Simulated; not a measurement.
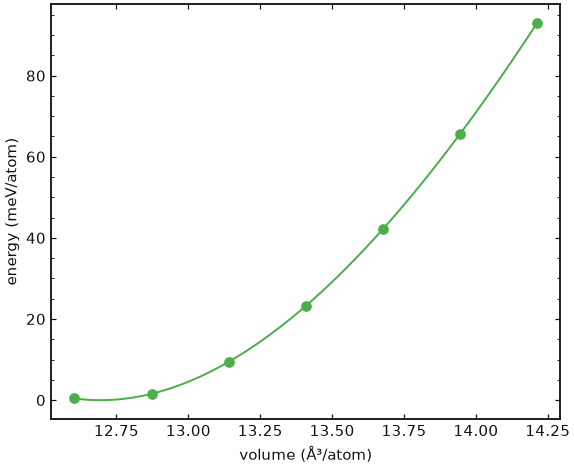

The figure shows the energy against volume for CuPd, space group R-3m (No. 166).

Structure:
```yaml
crystal:
  lattice:
    - [1.35458, 0.78207, 4.21895]
    - [-1.35458, 0.78207, 4.21895]
    - [0.00000, -1.56413, 4.21895]
  atoms:
    - { symbol: Pd, position: [0.50000, 0.50000, 0.50000] }
    - { symbol: Cu, position: [0.00000, 0.00000, 0.00000] }
```

Method: plane-wave DFT, no spin polarisation; energies at scaled volumes of the given cell, shape and fractions fixed, counted from the fit's minimum, third-order Birch-Murnaghan fit. Level: LDA.

```
       setting        value
        k mesh     11×11×11
   occupations  Fermi–Dirac
smearing width      0.05 eV
    potentials   built-in PAW
   wave cutoff       420 eV
density cutoff      1680 eV
```

This calculation gives: equilibrium volume 12.69 Å³/atom and bulk modulus 208 GPa.

Now the level changes from LDA to PBEsol. Predict the effect.

The equilibrium volume rises from 12.69 to 13.10 Å³/atom (+3.2 %) and the bulk modulus falls from 208 to 186 GPa (−11 %).

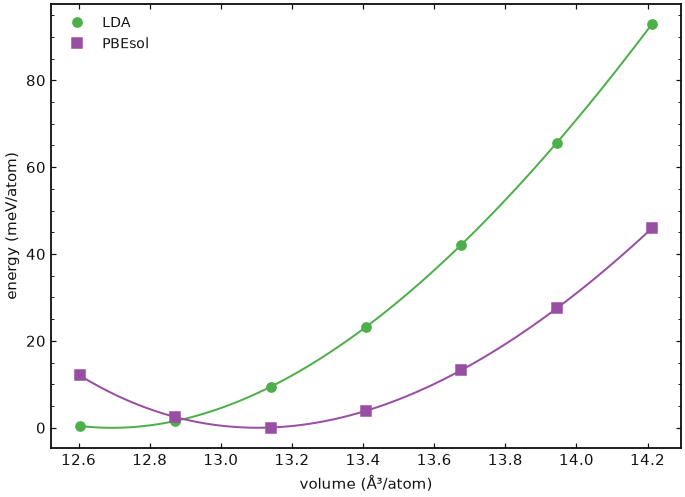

The two results together.

For both, limits of the calculation: the atomic fractions, and in a volume scan the shape, are frozen while scaling, which makes layered, chain and framework solids too stiff.

V0 and the bulk modulus come from third-order Birch–Murnaghan fits.

Wall-clock times with 2 atoms in the input: LDA single point (7 runs), 5.3 to 7.8 s each; PBEsol single point (7 runs), 4.4 to 8.5 s each; PBEsol equation of state, 44 s; LDA equation of state, 45 s. They ran on one thread of Intel Xeon at 2.3 GHz. Each time covers all that its run computed. The hosts were shared with other jobs. The program was a development build.
